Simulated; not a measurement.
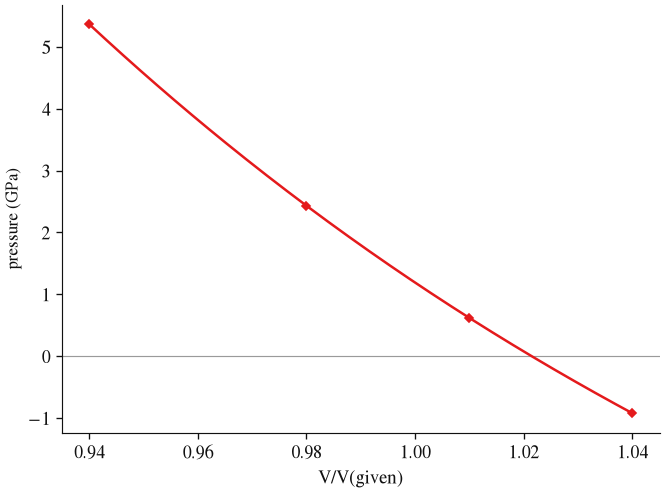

The plot gives the computed pressure against V/V(given).

Calculation: periodic Kohn-Sham DFT of a crystal at fixed atoms, scaled to the stated factor times the given cell; pressure positive in compression, energy less spherical unpolarised free atoms. Level: PBE.

> For which of these solids was it computed?
A. CdS, F-43m (No. 216), 25.5 Å³/atom
B. SnS₂, P-3m1 (No. 164), 20.5 Å³/atom
C. Li, R-3m (No. 166), 21.1 Å³/atom

A, CdS: pressure from −0.924 GPa to 5.368 GPa. The others give: SnS₂, pressure from 3.2 GPa to 14.4 GPa; Li, pressure from −1.163 GPa to −0.002 GPa.

For Li, limits of the calculation: no gap: field gradients move with the k mesh; the volumes run don't bracket the minimum of the energy, so any equilibrium value is extrapolated; the atomic fractions, and in a volume scan the shape, are frozen while scaling, which makes layered, chain and framework solids too stiff.

For SnS₂, limits of the calculation: field gradient without spin-orbit coupling on heavy atoms; the volumes run don't bracket the minimum of the energy, so any equilibrium value is extrapolated; the atomic fractions, and in a volume scan the shape, are frozen while scaling, which makes layered, chain and framework solids too stiff.

Time and hardware: 12 timed runs behind this (inputs of 2 to 3 atoms) took 3.4 to 5.9 s of wall time each (median 4.9 s), on one thread of various Arm Neoverse and Intel Xeon processors. Launch command of the longest: `dft run input.yaml --threads 1 --pin off --max-ram 4096MiB --backend cpu --events-out ev --progress --plain --runs-dir out`. The hosts were shared, and the program was a development build.
